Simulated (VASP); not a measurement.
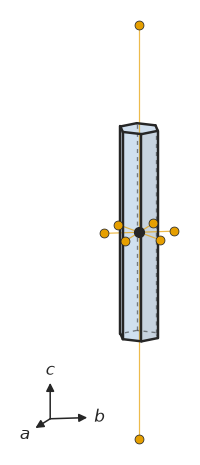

The Wigner–Seitz cell of the crystal's lattice, with lines to the lattice points that define its faces. Crystal: Ti₃AlC₂, an entry of the Crystallography Open Database, as set up for an electronic-structure calculation. The drawing is computed from the coordinates (standard cell, symmetry found to 0.002 Å).

a = 3.072 Å, b = 3.072 Å, c = 18.730 Å, α = 90.00°, β = 90.00°, γ = 120.00°; lattice centring P.

Question: What is the cell's combinatorial type?

Answer: A hexagonal prism: 8 faces (6 with 4 edges, 2 with 6 edges), 18 edges, 12 vertices. Its volume is that of the primitive cell, 153.1 Å³.

Question: Which lattice vectors do the faces bisect?

Answer:
```json
{"example": "a + b", "length (Å)": "3.07", "faces": "6", "edges of each": "4", "area (Å²)": "33.2"}
{"example": "c", "length (Å)": "18.73", "faces": "2", "edges of each": "6", "area (Å²)": "8.2"}
```

Time and hardware: the PBE single point behind this (12 atoms in its input) needed 3.6 min of wall time on one MPI rank of Intel Xeon Platinum 8488C (Sapphire Rapids). Launch command: `mpirun -np 1 vasp_std > vasp.out`. The host was shared with other jobs.
